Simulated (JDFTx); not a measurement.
**SiC: 7 runs along one coordinate**

System: SiC (2 atoms in the cell).
Method: Kohn-Sham DFT of a periodic cell, PBEsol, PseudoDojo-SR-PBEsol-0.4.1-standard, no spin polarisation (JDFTx 1.7.0 (patched build)).

The 7 runs differ only in the geometry, by an even scaling of the cell at fixed fractional positions. The structure derives from an entry of the Crystallography Open Database.

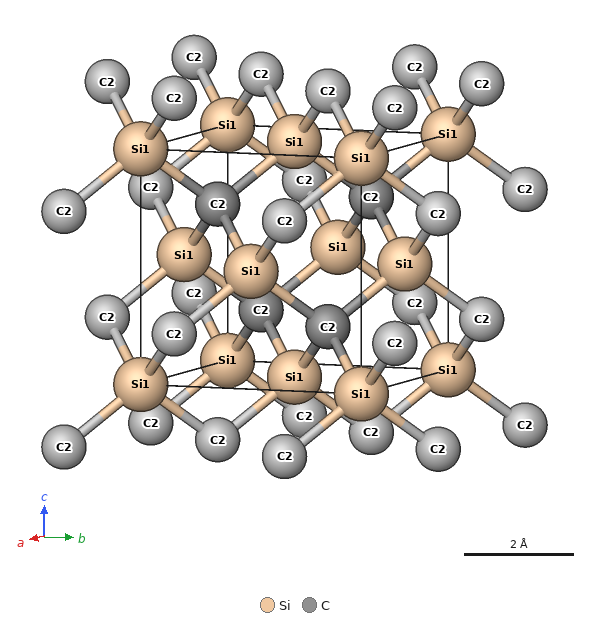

Figure 1. The structure of run 4 (ball-and-stick view of the cell 4 times as large as that of the calculation, set on its symmetry axes, seen slightly off an axis; neighbours outside the cell are drawn fainter; atoms are numbered from 1 in the order of the input). An atom can appear more than once, as a periodic image.

**Input of run 4**
```
lattice \
    0.0000000000     4.1177132256     4.1177132256 \
    4.1177132256     0.0000000000     4.1177132256 \
    4.1177132256     4.1177132256     0.0000000000
coords-type Lattice
ion Si     0.0000000000     0.0000000000     0.0000000000 1
ion C      0.7500000000     0.7500000000     0.7500000000 1

ion-species pseudo/Si.upf
ion-species pseudo/C.upf
elec-cutoff 41 328
elec-ex-corr gga-PBEsol
kpoint-folding 10 10 10
elec-smearing Fermi 0.0018374661
elec-n-bands 9
electronic-SCF nIterations 100 energyDiffThreshold 1e-09
electronic-minimize nIterations 30 energyDiffThreshold 1e-7
forces-output-coords Cartesian

dump-name run.$VAR
dump End Ecomponents EigStats BandEigs Kpoints Forces Stress
```

Command:
```bash
jdftx -c 1 -i SiC.in -o SiC.out
```

Lattice vectors (Å) and fractional positions of run 4:
```
   0.000000    2.179000    2.179000
   2.179000    0.000000    2.179000
   2.179000    2.179000    0.000000
Si  0.000000  0.000000  0.000000
C   0.750000  0.750000  0.750000
```

Run 2 differs from it as follows:
```diff
-    0.0000000000     4.1177132256     4.1177132256 \
-    4.1177132256     0.0000000000     4.1177132256 \
-    4.1177132256     4.1177132256     0.0000000000
+    0.0000000000     4.0620616302     4.0620616302 \
+    4.0620616302     0.0000000000     4.0620616302 \
+    4.0620616302     4.0620616302     0.0000000000
```

**Results, with one run withheld**

```csv
run,volume per atom (Å³),"free energy per atom, from the lowest run given (meV)",pressure (GPa),gap on the mesh (eV)
1,9.725,28.05,15.22,1.18
2,9.932,?,?,?
3,10.139,2.86,4.49,1.22
4,10.346,0.00,−0.13,1.24
5,10.553,2.84,−4.33,1.26
6,10.760,10.85,−8.14,1.27
7,10.967,23.54,−11.59,1.29
```

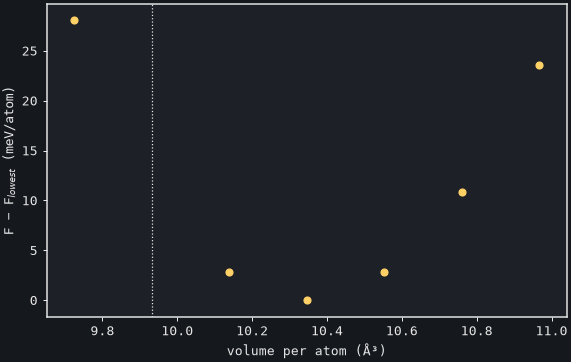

Figure 2. Free energy per atom of the runs given; the dotted line marks run 2.

Fit the runs given and predict run 2.

A cubic polynomial in V^(−2/3) (the Birch–Murnaghan form), fitted to the 6 runs given, misses them by under 0.01 meV per atom. With x = V^(−2/3) − 0.20986 Å⁻², it reads F = 0.22966 − 573.24 x + 3.6088e+05 x² − 1.1323e+05 x³ (meV per atom). At run 2 it gives 11.99 meV per atom, and the run itself gives 11.99. The slope of the fit gives a pressure −dF/dV of 9.66 GPa there, and the run prints 9.59 GPa. The two needn't agree exactly: the fit is approximate, and the printed stress is taken on a finite basis. The fit has its minimum at 10.343 Å³ per atom, where V d²F/dV² gives 220 GPa: the bulk modulus at this level, since symmetry fixes the shape and the positions. The gap on the mesh goes, without turning, from 1.18 eV in run 1 to 1.29 eV in run 7; run 2 has 1.20 eV. These are gaps of this functional on this mesh, which can miss the band edges; they aren't the measured gap.

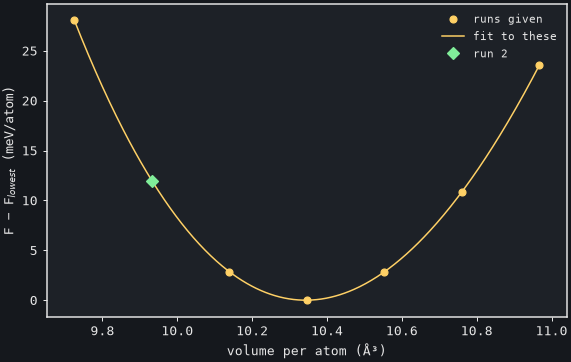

Figure 3. The fit and the withheld run.

**Some lines of the output (run 2)**
```
[...]
unit cell volume = 134.051
     Etot =       -9.7025884628469292
        F =       -9.7025884655192396
	HOMO-LUMO gap: +0.044215
	Optical gap  : +0.165435 at state 30 ( [ +0.000000 +0.500000 +0.500000 ] spin 0 )
```

Timing: 7 timed runs behind this (PBEsol equation of state; inputs of 2 atoms) needed 32 to 40 s of wall time each (median 33 s), on one thread of Arm Neoverse V2. The hosts were shared with other jobs.
